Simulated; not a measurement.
## Run report: Al₁₆Ni₁₆H, geometry relaxation (part 3 of 3)

Continued. System: Al₁₆Ni₁₆H (slab, 33 atoms in the cell). Method: DFT PBE+D3(BJ), scalar-relativistic, plane waves, PAW, no spin polarisation; cutoff 420 eV, 5×4×1 k-mesh, Gaussian smearing of 0.1 eV. The structure derives from an entry of the Crystallography Open Database. The input holds or restrains some coordinates.

Output, continued:
```
--- Relaxed structure (5 steps of the walk, 5 accepted, 0 SCFs on fresh bases) ---
  F+E_penalty+E_count = -102073.09180821 eV   max|allowed force component| = 2.110e-3 eV/Å
  atoms:
    - { symbol: Al, position: [0.0, 0.24999999999999997, 0.3391655233] }
    - { symbol: Al, position: [0.0, 0.7499999999999999, 0.3391655233] }
    - { symbol: Al, position: [0.5, 0.24999999999999997, 0.3391655233] }
    - { symbol: Al, position: [0.5, 0.7499999999999999, 0.3391655233] }
    - { symbol: Ni, position: [0.25, 0.49999999999999994, 0.3391655233] }
    - { symbol: Ni, position: [0.25, 0.0, 0.3391655233] }
    - { symbol: Ni, position: [0.7500000000000001, 0.49999999999999994, 0.3391655233] }
    - { symbol: Ni, position: [0.7500000000000001, 0.0, 0.3391655233] }
    - { symbol: Al, position: [0.0, 0.49999999999999994, 0.4197872902] }
    - { symbol: Al, position: [0.0, 0.0, 0.4197872902] }
    - { symbol: Al, position: [0.5, 0.49999999999999994, 0.4197872902] }
    - { symbol: Al, position: [0.5, 0.0, 0.4197872902] }
    - { symbol: Ni, position: [0.25, 0.7499999999999999, 0.4197872902] }
    - { symbol: Ni, position: [0.25, 0.24999999999999997, 0.4197872902] }
    - { symbol: Ni, position: [0.7500000000000001, 0.7499999999999999, 0.4197872902] }
    - { symbol: Ni, position: [0.7500000000000001, 0.24999999999999997, 0.4197872902] }
    - { symbol: Al, position: [-6.740093928058224e-35, 0.7490942095777733, 0.4997516527471085] }
    - { symbol: Al, position: [-6.740093928058224e-35, 0.25090579042222655, 0.4997516527471085] }
    - { symbol: Al, position: [0.5, 0.7509979936523533, 0.501083329772172] }
    - { symbol: Al, position: [0.5, 0.24900200634764658, 0.501083329772172] }
    - { symbol: Ni, position: [0.24811678448819566, -1.8612689000737717e-19, 0.49842926938037235] }
    - { symbol: Ni, position: [0.25484041755084896, 0.49999999999999994, 0.5011825082660086] }
    - { symbol: Ni, position: [0.7518832155118044, -1.861268900073774e-19, 0.49842926938037235] }
    - { symbol: Ni, position: [0.745159582449151, 0.49999999999999994, 0.5011825082660086] }
    - { symbol: Al, position: [0.0, 5.062336384806574e-20, 0.5857188886043365] }
    - { symbol: Al, position: [0.0, 0.49999999999999994, 0.5835275452209618] }
    - { symbol: Al, position: [0.5, -3.150321160138211e-19, 0.583594645799643] }
    - { symbol: Al, position: [0.5, 0.49999999999999994, 0.5891735291678606] }
    - { symbol: Ni, position: [0.24340147539357448, 0.24714752352000618, 0.5767489487922778] }
    - { symbol: Ni, position: [0.24340147539357448, 0.7528524764799936, 0.5767489487922778] }
    - { symbol: Ni, position: [0.7565985246064256, 0.24714752352000618, 0.5767489487922778] }
    - { symbol: Ni, position: [0.7565985246064256, 0.7528524764799936, 0.5767489487922778] }
    - { symbol: H, position: [0.5, 0.49999999999999994, 0.6541382673997738] }
```

Trajectory as extended XYZ (Å, eV, eV/Å), 5 frames, from step=1 to step=5:
```
33
Lattice="5.7148 0.0000 0.0000 0.0000 8.0820 0.0000 0.0000 0.0000 25.0615" Properties=species:S:1:pos:R:3:forces:R:3 step=1 energy=-102072.94150
Al    0.0000    2.0205    8.5000    0.0000   0.0231  -0.5791
Al    0.0000    6.0615    8.5000    0.0000  -0.0231  -0.5791
Al    2.8574    2.0205    8.5000    0.0000  -0.0076  -0.6320
Al    2.8574    6.0615    8.5000    0.0000   0.0076  -0.6320
Ni    1.4287    4.0410    8.5000   -0.0323   0.0000   0.5668
Ni    1.4287    0.0000    8.5000    0.0567   0.0000   0.5504
Ni    4.2861    4.0410    8.5000    0.0323   0.0000   0.5668
Ni    4.2861    0.0000    8.5000   -0.0567   0.0000   0.5504
Al    0.0000    4.0410   10.5205    0.0000   0.0000  -0.3327
Al    0.0000    0.0000   10.5205    0.0000   0.0000  -0.3758
Al    2.8574    4.0410   10.5205    0.0000   0.0000  -0.3666
Al    2.8574    0.0000   10.5205    0.0000   0.0000  -0.3140
Ni    1.4287    6.0615   10.5205    0.0160   0.0000   0.4399
Ni    1.4287    2.0205   10.5205    0.0160   0.0000   0.4399
Ni    4.2861    6.0615   10.5205   -0.0160   0.0000   0.4399
Ni    4.2861    2.0205   10.5205   -0.0160   0.0000   0.4399
Al    0.0000    6.0615   12.5531    0.0000   0.0212   0.0292
Al    0.0000    2.0205   12.5531    0.0000  -0.0212   0.0292
Al    2.8574    6.0615   12.5531    0.0000   0.0285   0.0641
Al    2.8574    2.0205   12.5531    0.0000  -0.0285   0.0641
Ni    1.4287    0.0000   12.5185   -0.0407   0.0000  -0.1132
Ni    1.4287    4.0410   12.5185    0.0590   0.0000   0.2311
Ni    4.2861    0.0000   12.5185    0.0407   0.0000  -0.1132
Ni    4.2861    4.0410   12.5185   -0.0590   0.0000   0.2311
Al    0.0000    0.0000   14.6716    0.0000   0.0000   0.0193
Al    0.0000    4.0410   14.6716    0.0000   0.0000  -0.2520
Al    2.8574    0.0000   14.6716    0.0000   0.0000  -0.1092
Al    2.8574    4.0410   14.6716    0.0000   0.0000  -1.2447
Ni    1.4287    2.0205   14.4874   -0.2512  -0.2021  -0.1346
Ni    1.4287    6.0615   14.4874   -0.2512   0.2021  -0.1346
Ni    4.2861    2.0205   14.4874    0.2512  -0.2021  -0.1346
Ni    4.2861    6.0615   14.4874    0.2512   0.2021  -0.1346
H     2.8574    4.0410   16.1916    0.0000   0.0000   1.5185
33
Lattice="5.7148 0.0000 0.0000 0.0000 8.0820 0.0000 0.0000 0.0000 25.0615" Properties=species:S:1:pos:R:3:forces:R:3 step=2 energy=-102073.05429
Al    0.0000    2.0205    8.5000    0.0000   0.0246  -0.5801
Al    0.0000    6.0615    8.5000    0.0000  -0.0246  -0.5801
Al    2.8574    2.0205    8.5000    0.0000  -0.0079  -0.6341
Al    2.8574    6.0615    8.5000    0.0000   0.0079  -0.6341
Ni    1.4287    4.0410    8.5000   -0.0324   0.0000   0.5708
Ni    1.4287    0.0000    8.5000    0.0578   0.0000   0.5438
Ni    4.2861    4.0410    8.5000    0.0324   0.0000   0.5708
Ni    4.2861    0.0000    8.5000   -0.0578   0.0000   0.5438
Al    0.0000    4.0410   10.5205    0.0000   0.0000  -0.2847
Al    0.0000    0.0000   10.5205    0.0000   0.0000  -0.4503
Al    2.8574    4.0410   10.5205    0.0000   0.0000  -0.3475
Al    2.8574    0.0000   10.5205    0.0000   0.0000  -0.3547
Ni    1.4287    6.0615   10.5205    0.0248  -0.0064   0.4276
Ni    1.4287    2.0205   10.5205    0.0248   0.0064   0.4276
Ni    4.2861    6.0615   10.5205   -0.0248  -0.0064   0.4276
Ni    4.2861    2.0205   10.5205   -0.0248   0.0064   0.4276
Al    0.0000    6.0606   12.5437    0.0000   0.0036   0.0032
Al    0.0000    2.0214   12.5437    0.0000  -0.0036   0.0032
Al    2.8574    6.0658   12.5534    0.0000  -0.0018   0.0457
Al    2.8574    2.0162   12.5534    0.0000   0.0018   0.0457
Ni    1.4244    0.0000   12.5072   -0.0214   0.0000  -0.0811
Ni    1.4364    4.0410   12.5294    0.0550   0.0000   0.1594
Ni    4.2905    0.0000   12.5072    0.0214   0.0000  -0.0811
Ni    4.2784    4.0410   12.5294   -0.0550   0.0000   0.1594
Al    0.0000    0.0000   14.6663    0.0000   0.0000   0.0394
Al    0.0000    4.0410   14.6448    0.0000   0.0000  -0.1288
Al    2.8574    0.0000   14.6481    0.0000   0.0000  -0.0464
Al    2.8574    4.0410   14.7019    0.0000   0.0000  -0.3133
Ni    1.4158    2.0107   14.4746   -0.1561  -0.1098  -0.0893
Ni    1.4158    6.0713   14.4746   -0.1561   0.1098  -0.0893
Ni    4.2991    2.0107   14.4746    0.1561  -0.1098  -0.0893
Ni    4.2991    6.0713   14.4746    0.1561   0.1098  -0.0893
H     2.8574    4.0410   16.2936    0.0000   0.0000   0.4760
33
Lattice="5.7148 0.0000 0.0000 0.0000 8.0820 0.0000 0.0000 0.0000 25.0615" Properties=species:S:1:pos:R:3:forces:R:3 step=3 energy=-102073.08940
Al    0.0000    2.0205    8.5000    0.0000   0.0283  -0.5806
Al    0.0000    6.0615    8.5000    0.0000  -0.0283  -0.5806
Al    2.8574    2.0205    8.5000    0.0000  -0.0079  -0.6380
Al    2.8574    6.0615    8.5000    0.0000   0.0079  -0.6380
Ni    1.4287    4.0410    8.5000   -0.0334   0.0000   0.5800
Ni    1.4287    0.0000    8.5000    0.0595   0.0000   0.5299
Ni    4.2861    4.0410    8.5000    0.0334   0.0000   0.5800
Ni    4.2861    0.0000    8.5000   -0.0595   0.0000   0.5299
Al    0.0000    4.0410   10.5205    0.0000   0.0000  -0.1753
Al    0.0000    0.0000   10.5205    0.0000   0.0000  -0.5584
Al    2.8574    4.0410   10.5205    0.0000   0.0000  -0.2879
Al    2.8574    0.0000   10.5205    0.0000   0.0000  -0.3957
Ni    1.4287    6.0615   10.5205    0.0498  -0.0185   0.4076
Ni    1.4287    2.0205   10.5205    0.0498   0.0185   0.4076
Ni    4.2861    6.0615   10.5205   -0.0498  -0.0185   0.4076
Ni    4.2861    2.0205   10.5205   -0.0498   0.0185   0.4076
Al    0.0000    6.0551   12.5238    0.0000  -0.0076   0.0065
Al    0.0000    2.0269   12.5238    0.0000   0.0076   0.0065
Al    2.8574    6.0699   12.5594    0.0000   0.0153  -0.0031
Al    2.8574    2.0121   12.5594    0.0000  -0.0153  -0.0031
Ni    1.4182    0.0000   12.4915    0.0053   0.0000  -0.0026
Ni    1.4587    4.0410   12.5605   -0.0371   0.0000  -0.0306
Ni    4.2967    0.0000   12.4915   -0.0053   0.0000  -0.0026
Ni    4.2561    4.0410   12.5605    0.0371   0.0000  -0.0306
Al    0.0000    0.0000   14.6784    0.0000   0.0000   0.0143
Al    0.0000    4.0410   14.6181    0.0000   0.0000   0.0172
Al    2.8574    0.0000   14.6308    0.0000   0.0000  -0.0215
Al    2.8574    4.0410   14.7280    0.0000   0.0000   0.0300
Ni    1.3878    1.9931   14.4561    0.0062   0.0202  -0.0107
Ni    1.3878    6.0890   14.4561    0.0062  -0.0202  -0.0107
Ni    4.3271    1.9931   14.4561   -0.0062   0.0202  -0.0107
Ni    4.3271    6.0890   14.4561   -0.0062  -0.0202  -0.0107
H     2.8574    4.0410   16.3507    0.0000   0.0000   0.0676
33
Lattice="5.7148 0.0000 0.0000 0.0000 8.0820 0.0000 0.0000 0.0000 25.0615" Properties=species:S:1:pos:R:3:forces:R:3 step=4 energy=-102073.09150
Al    0.0000    2.0205    8.5000    0.0000   0.0283  -0.5819
Al    0.0000    6.0615    8.5000    0.0000  -0.0283  -0.5819
Al    2.8574    2.0205    8.5000    0.0000  -0.0081  -0.6362
Al    2.8574    6.0615    8.5000    0.0000   0.0081  -0.6362
Ni    1.4287    4.0410    8.5000   -0.0340   0.0000   0.5780
Ni    1.4287    0.0000    8.5000    0.0589   0.0000   0.5285
Ni    4.2861    4.0410    8.5000    0.0340   0.0000   0.5780
Ni    4.2861    0.0000    8.5000   -0.0589   0.0000   0.5285
Al    0.0000    4.0410   10.5205    0.0000   0.0000  -0.1697
Al    0.0000    0.0000   10.5205    0.0000   0.0000  -0.5601
Al    2.8574    4.0410   10.5205    0.0000   0.0000  -0.2789
Al    2.8574    0.0000   10.5205    0.0000   0.0000  -0.4015
Ni    1.4287    6.0615   10.5205    0.0448  -0.0200   0.4096
Ni    1.4287    2.0205   10.5205    0.0448   0.0200   0.4096
Ni    4.2861    6.0615   10.5205   -0.0448  -0.0200   0.4096
Ni    4.2861    2.0205   10.5205   -0.0448   0.0200   0.4096
Al    0.0000    6.0553   12.5258    0.0000  -0.0095  -0.0062
Al    0.0000    2.0267   12.5258    0.0000   0.0095  -0.0062
Al    2.8574    6.0697   12.5570    0.0000  -0.0069   0.0054
Al    2.8574    2.0123   12.5570    0.0000   0.0069   0.0054
Ni    1.4180    0.0000   12.4910    0.0015   0.0000   0.0052
Ni    1.4551    4.0410   12.5599    0.0086   0.0000   0.0113
Ni    4.2968    0.0000   12.4910   -0.0015   0.0000   0.0052
Ni    4.2598    4.0410   12.5599   -0.0086   0.0000   0.0113
Al    0.0000    0.0000   14.6783    0.0000   0.0000  -0.0023
Al    0.0000    4.0410   14.6279    0.0000   0.0000  -0.0145
Al    2.8574    0.0000   14.6257    0.0000   0.0000   0.0002
Al    2.8574    4.0410   14.7759    0.0000   0.0000   0.0080
Ni    1.3926    1.9993   14.4542   -0.0037  -0.0098   0.0015
Ni    1.3926    6.0828   14.4542   -0.0037   0.0098   0.0015
Ni    4.3222    1.9993   14.4542    0.0037  -0.0098   0.0015
Ni    4.3222    6.0828   14.4542    0.0037   0.0098   0.0015
H     2.8574    4.0410   16.4069    0.0000   0.0000  -0.0335
33
Lattice="5.7148 0.0000 0.0000 0.0000 8.0820 0.0000 0.0000 0.0000 25.0615" Properties=species:S:1:pos:R:3:forces:R:3 step=5 energy=-102073.09181
Al    0.0000    2.0205    8.5000    0.0000   0.0284  -0.5815
Al    0.0000    6.0615    8.5000    0.0000  -0.0284  -0.5815
Al    2.8574    2.0205    8.5000    0.0000  -0.0081  -0.6368
Al    2.8574    6.0615    8.5000    0.0000   0.0081  -0.6368
Ni    1.4287    4.0410    8.5000   -0.0339   0.0000   0.5785
Ni    1.4287    0.0000    8.5000    0.0592   0.0000   0.5286
Ni    4.2861    4.0410    8.5000    0.0339   0.0000   0.5785
Ni    4.2861    0.0000    8.5000   -0.0592   0.0000   0.5286
Al    0.0000    4.0410   10.5205    0.0000   0.0000  -0.1719
Al    0.0000    0.0000   10.5205    0.0000   0.0000  -0.5588
Al    2.8574    4.0410   10.5205    0.0000   0.0000  -0.2812
Al    2.8574    0.0000   10.5205    0.0000   0.0000  -0.3978
Ni    1.4287    6.0615   10.5205    0.0472  -0.0193   0.4085
Ni    1.4287    2.0205   10.5205    0.0472   0.0193   0.4085
Ni    4.2861    6.0615   10.5205   -0.0472  -0.0193   0.4085
Ni    4.2861    2.0205   10.5205   -0.0472   0.0193   0.4085
Al    0.0000    6.0542   12.5245    0.0000  -0.0001   0.0006
Al    0.0000    2.0278   12.5245    0.0000   0.0001   0.0006
Al    2.8574    6.0696   12.5579    0.0000   0.0008  -0.0005
Al    2.8574    2.0124   12.5579    0.0000  -0.0008  -0.0005
Ni    1.4179    0.0000   12.4914    0.0001   0.0000   0.0004
Ni    1.4564    4.0410   12.5604   -0.0006   0.0000   0.0000
Ni    4.2969    0.0000   12.4914   -0.0001   0.0000   0.0004
Ni    4.2585    4.0410   12.5604    0.0006   0.0000   0.0000
Al    0.0000    0.0000   14.6790    0.0000   0.0000  -0.0004
Al    0.0000    4.0410   14.6241    0.0000   0.0000   0.0003
Al    2.8574    0.0000   14.6258    0.0000   0.0000  -0.0004
Al    2.8574    4.0410   14.7656    0.0000   0.0000   0.0011
Ni    1.3910    1.9974   14.4542   -0.0003  -0.0007  -0.0003
Ni    1.3910    6.0846   14.4542   -0.0003   0.0007  -0.0003
Ni    4.3238    1.9974   14.4542    0.0003  -0.0007  -0.0003
Ni    4.3238    6.0846   14.4542    0.0003   0.0007  -0.0003
H     2.8574    4.0410   16.3937    0.0000   0.0000  -0.0021
```

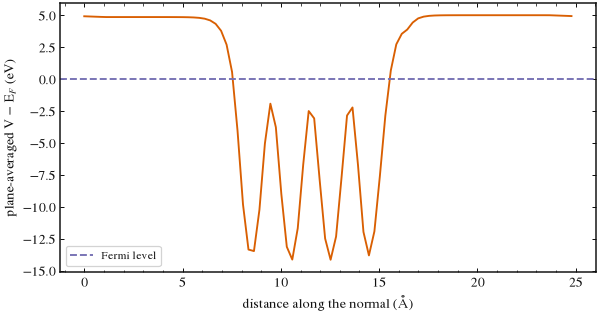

Plane average of the electrostatic potential energy of an electron across the cell, from the Fermi level. The vacuum level lies 5.01 eV above the Fermi level on the upper side and 4.86 eV on the lower.

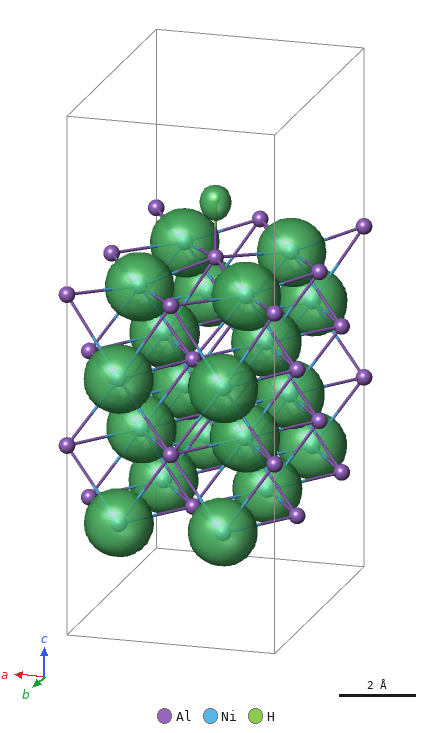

Isosurface of the valence pseudo-density at 0.6 e/Å³ (green), seen at an oblique angle. Sticks mark near contacts. At this value the density breaks into separate islands; it holds about 75 % of the electrons treated as valence (semicore included). It is pinched off along the Al–H (1.63 Å), Al–Ni (2.38 Å), Al–Ni (2.43 Å) and Al–Ni (2.47 Å) contacts. On the grid the lowest density along these lines, outside the cores, is 0.35 e/Å³ (Al–H, 1.63 Å), 0.29 e/Å³ (Al–Ni, 2.38 Å), 0.27 e/Å³ (Al–Ni, 2.43 Å) and 0.25 e/Å³ (Al–Ni, 2.47 Å). In a PAW calculation such maps are meaningful between the atoms, not at the nuclei.

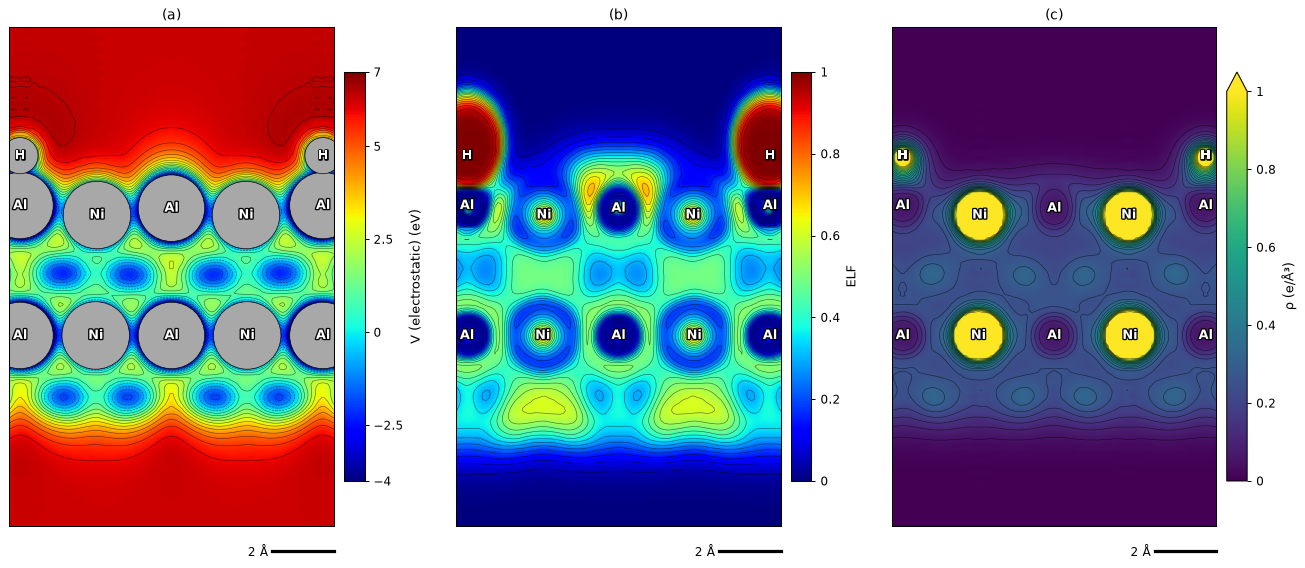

(a) electrostatic potential energy of an electron; (b) electron localisation function; (c) valence electron density on the (11̄0) plane of the calculation cell, a cut from vacuum to vacuum. Grey discs, where drawn, cover atomic cores. The section cuts through Al, Ni and H sites. Al–H (1.63 Å): the density is about 0.41 e/Å³ at the midpoint; the ELF climbs to about 1 towards the hydrogen, as it does in any bond to H. Al–Ni (2.44 Å): ρ is about 0.33 e/Å³ halfway; the ELF peaks at about 0.60 between the atoms. Al–Ni (2.47 Å): the density is about 0.31 e/Å³ at the midpoint; the ELF is about 0.40 at the midpoint (no shared electron pair). Al–Ni (2.53 Å): ρ at the midpoint is about 0.28 e/Å³; the ELF is about 0.45 at the midpoint (no localised pair between them). The density dies away to nearly zero in the vacuum. The strong features right at Ni lie inside the PAW spheres (semicore, d or f shells) and say nothing about bonding.

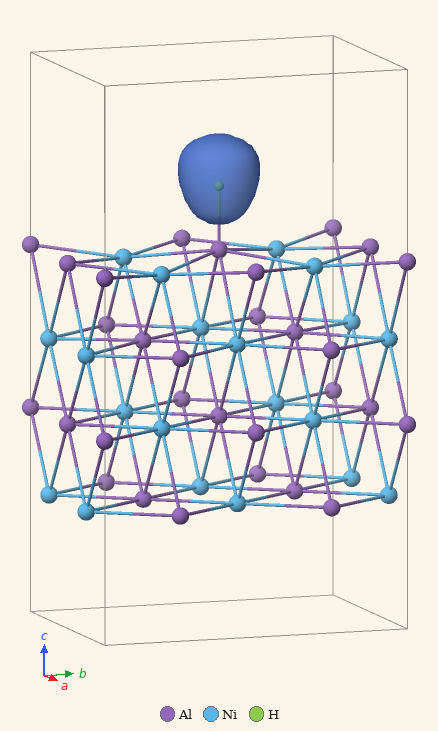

Isosurface of the electron localisation function at 0.8 (blue), seen slightly off an axis. Core shells and regions of very low density are left out. Sticks mark near contacts. The ELF exceeds this value in one region around a hydrogen nucleus, counted in one cell of 33 atoms. Counts are for one cell; the picture repeats the cell along the surface.  Values along some short contacts: Al–H (1.63 Å): the ELF climbs to about 1 towards the hydrogen. Al–Ni (2.38 Å): the ELF is about 0.40 at the midpoint; no localised pair between them.

Summary:

- outcome: converged under the restraints of the input
- electrons treated: 337
- free energy: −102073.0918 eV
- work function, top face: 5.01 eV
- work function, bottom face: 4.86 eV
- Fermi energy: 1.352 eV
- gap on the k-point mesh: none (metallic)
- final volume: 1157.53 Å³
- work function (upper face): 5.01 eV
- largest force (length of the vector) at the end, held atoms and coordinates included: 0.637 eV/Å
- wall time: 7.5 min (CPU time 29 min)
- peak memory: 4.7 GiB

Remarks:

The program warns: the exchange-correlation potential is rough where the density is thin. The run has no spin polarisation, so a magnetic state may lie lower.
